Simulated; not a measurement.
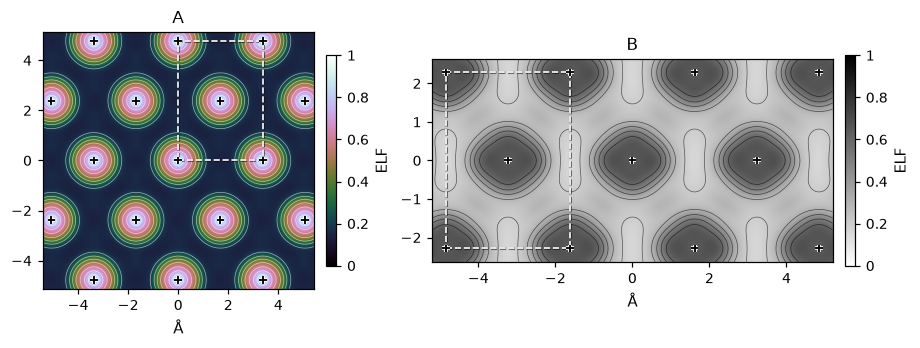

The electron localisation function of 2 systems, each on a plane through atoms (crosses mark nuclei in the plane).

All numbers below come from Kohn-Sham DFT of a periodic cell, PBE0, built-in PAW.

System 1: Pt, the (11̄0) plane of the conventional cell. Space group Im-3m; a cell that goes back to a database of computed crystals (as listed there, or changed since), not necessarily the ambient phase; computed pressure about −20 GPa in this cell.

```cif
data_structure
_symmetry_space_group_name_H-M 'P 1'
_symmetry_Int_Tables_number 1
_cell_length_a 3.2306
_cell_length_b 3.2306
_cell_length_c 3.2306
_cell_angle_alpha 90.000
_cell_angle_beta 90.000
_cell_angle_gamma 90.000
_cell_volume 33.72
loop_
_atom_site_label
_atom_site_type_symbol
_atom_site_fract_x
_atom_site_fract_y
_atom_site_fract_z
_atom_site_occupancy
Pt1 Pt 0.00000 0.00000 0.00000 1
Pt2 Pt 0.50000 0.50000 0.50000 1
```

System 2: Ag, the (011̄) plane of the conventional cell. Space group Im-3m; a cell that goes back to a database of computed crystals (as listed there, or changed since), not necessarily the ambient phase; computed pressure about −4 GPa in this cell.

### Match each panel to its system.

Panel A is system 2, Ag: the plane holds Ag. Ag–Ag (2.92 Å): the ELF is about 0.15 at the midpoint; no shared electron pair shows on this line. Panel B is system 1, Pt: the plane holds Pt. Pt–Pt (2.80 Å): the ELF is about 0.30 at the midpoint; no shared electron pair shows on this line.

Of two timed runs behind this (PBE0 single point), the shorter needed 16 s of wall time and the longer 22 s, on 2 threads of Intel Xeon at 2.5 GHz (Skylake/Cascade Lake). Launch command: `dft run input.yaml --threads 2 --pin off --max-ram 5632MiB --backend cpu --events-out ev --progress --plain --runs-dir out`. The hosts were shared with other jobs. The program was a development build.
